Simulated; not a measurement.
A series of calculations on YSb

### Relaxation

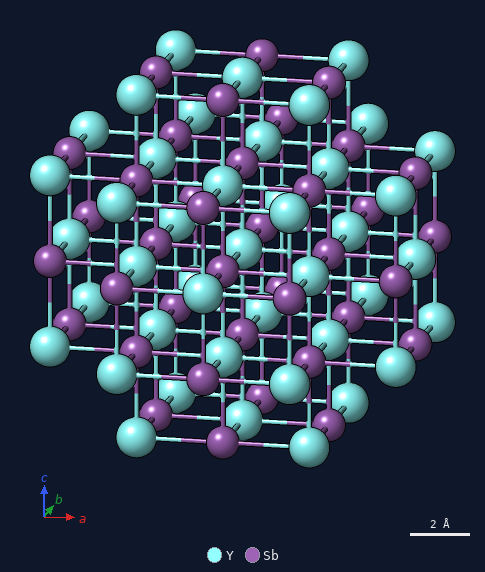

Crystalline YSb (set up in Fm-3m), before the relaxation. The picture is a ball-and-stick view of the conventional cell (4 times the calculation's cell), seen slightly off an axis. Lengths and directions refer to the drawn axes.

Case: relaxed at 3 GPa.

Method: DFT PBEsol, scalar-relativistic, plane waves, PAW.

Input
```yaml
crystal:
  lattice:
    - [0.0, 3.0297755041, 3.0297755041]
    - [3.0297755041, 0.0, 3.0297755041]
    - [3.0297755041, 3.0297755041, 0.0]
  atoms:
    - { symbol: "Y", position: [0.5, 0.5, 0.5] }
    - { symbol: Sb, position: [0.0, 0.0, 0.0] }
basis:
  ecutwfc: 420
kpoints:
  mp_grid: { grid: [12, 12, 12] }
hamiltonian:
  xc: pbesol
scf:
  occupations: { method: gaussian, width: 0.1 }
output:
  forces: true
  stress: true
  eigenvalues: true
relax:
  adjacent_minimum: "off"
  f_tol: 0.008
  max_steps: 50
  cell: { stress_tol: 0.08, p_target: 3.0 }
```

Launched with:
```bash
dft run input.yaml --threads 1 --pin off --max-ram 2560MiB --backend cpu --events-out ev --progress --plain --runs-dir out
```

> Where does the relaxation end?

The atoms keep their places relative to the cell (all moves are under 0.005 Å). Cell: a = b = c 6.060 → 6.032 Å (−0.4 %). Volume −1.3 %. Among the contacts that change: Y1–Sb2 3.030 → 3.016 Å. The space group stays Fm-3m (No. 225). After 1 accepted move (3 points after the start) the energy has risen by 5.7 meV per atom. With the target pressure of 3 GPa, the enthalpy E + pV changes by −1.2 meV per atom. All forces vanish by symmetry, so only the cell relaxes. The pressure goes from 1.96 to 2.98 GPa. The line search rejected the trial step at point 1 of the run, counted from 0. At 1 point the geometry stayed and the basis and grid were re-selected for the new cell (energy shift of less than 0.05 meV per atom at most each time). Cost: 12 s on 1 thread of Arm Neoverse V2, with other jobs on the host, peak memory 0.37 GiB.

### Relaxation

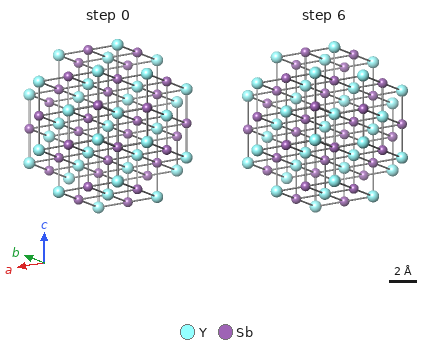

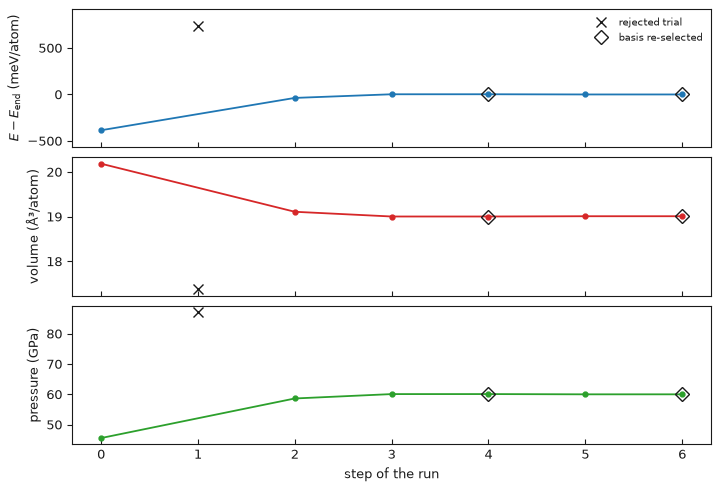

First and last geometry of a relaxation of solid YSb (set up in Fm-3m), with the history of the run. A ball-and-stick model of the conventional cell (4 times the calculation's cell), seen from a free direction. Lengths and directions refer to the drawn axes.

Case: relaxed at 60 GPa.

Method: DFT PBEsol, scalar-relativistic, plane waves, PAW.

Input
```yaml
crystal:
  lattice:
    - [0.0, 2.7227379626, 2.7227379626]
    - [2.7227379626, 0.0, 2.7227379626]
    - [2.7227379626, 2.7227379626, 0.0]
  atoms:
    - { symbol: "Y", position: [0.5, 0.5, 0.5] }
    - { symbol: Sb, position: [0.0, 0.0, 0.0] }
basis:
  ecutwfc: 420
kpoints:
  mp_grid: { grid: [14, 14, 14] }
hamiltonian:
  xc: pbesol
scf:
  occupations: { method: gaussian, width: 0.1 }
output:
  forces: true
  stress: true
  eigenvalues: true
relax:
  adjacent_minimum: "off"
  f_tol: 0.008
  max_steps: 50
  cell: { stress_tol: 0.08, p_target: 60.0 }
```

Launched with:
```bash
dft run input.yaml --threads 1 --pin off --max-ram 2560MiB --backend cpu --events-out ev --progress --plain --runs-dir out
```

Read the history and describe the run.

Answer. It converged. No atom moves by more than 0.005 Å relative to the cell. The drawn cell changes as follows: a = b = c 5.445 → 5.338 Å (−2.0 %); the volume changes by −5.8 %. Near-neighbour distances that change, for instance: Y1–Sb2 2.723 → 2.669 Å. The space group stays Fm-3m (No. 225). The energy rises by 385 meV per atom in 3 accepted moves (6 points after the start). With the target pressure of 60 GPa, the enthalpy E + pV changes by −55.0 meV per atom. All forces vanish by symmetry, so only the cell relaxes. Pressure: 45.58 GPa at the start and 60.00 GPa at the end. The line search rejected the trial step at point 1 of the run, counted from 0. The SCF was repeated twice at an unchanged geometry on a basis and grid sized afresh for the cell, which shifted the energy by 0.3 meV per atom at most.

### Series

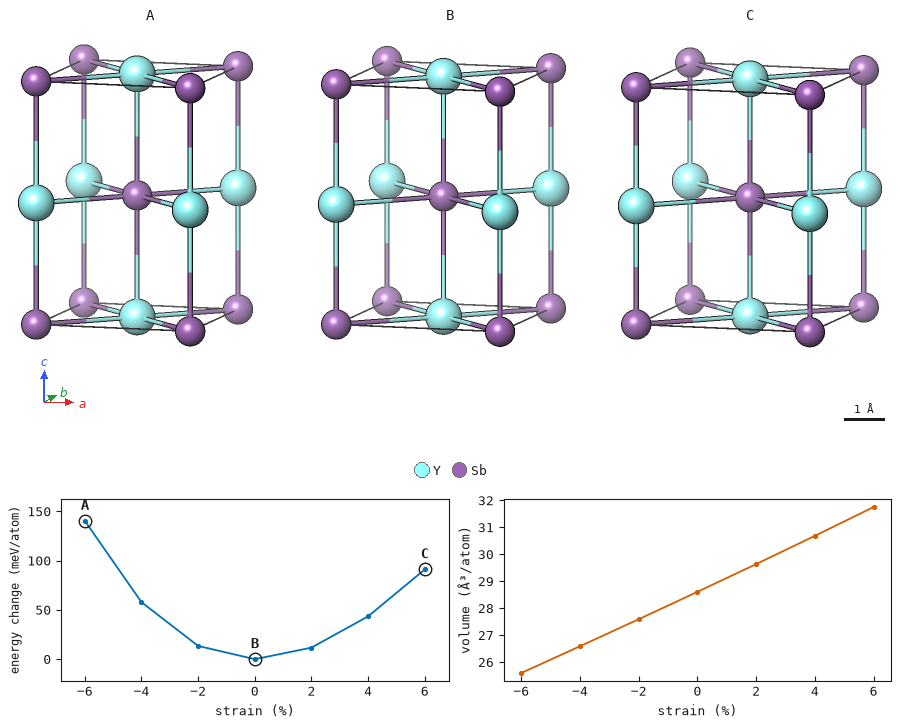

Members of a series of calculations on crystalline YSb (set up in Fm-3m), marked on the first curve. A ball-and-stick model of the cell of the calculation, seen slightly off an axis.

The calculation used DFT PBEsol, scalar-relativistic, plane waves, PAW. (plane-wave cutoff 420 eV; k-point mesh 12 × 12 × 10; occupations gaussian; smearing width 0.1 eV; no spin polarisation)

Describe the series.

Answer. Biaxial strain in the a–b plane, c and atoms relaxed. A (strain −6.0 %): energy change 141 meV/atom, volume 25.60 Å³ per atom. B (strain 0.0 %): energy change 0.0 meV/atom, volume 28.61 Å³ per atom. C (strain 6.0 %): energy change 91.2 meV/atom, volume 31.76 Å³ per atom. The rest compares A with C. Cell: a = b 4.066 → 4.585 Å (+12.8 %), c 6.194 → 6.043 Å (−2.4 %). Volume +24.1 %. Near-neighbour distances before and after: Sb–Y 2.875 → 3.242 Å, Sb–Y 3.097 → 3.021 Å.
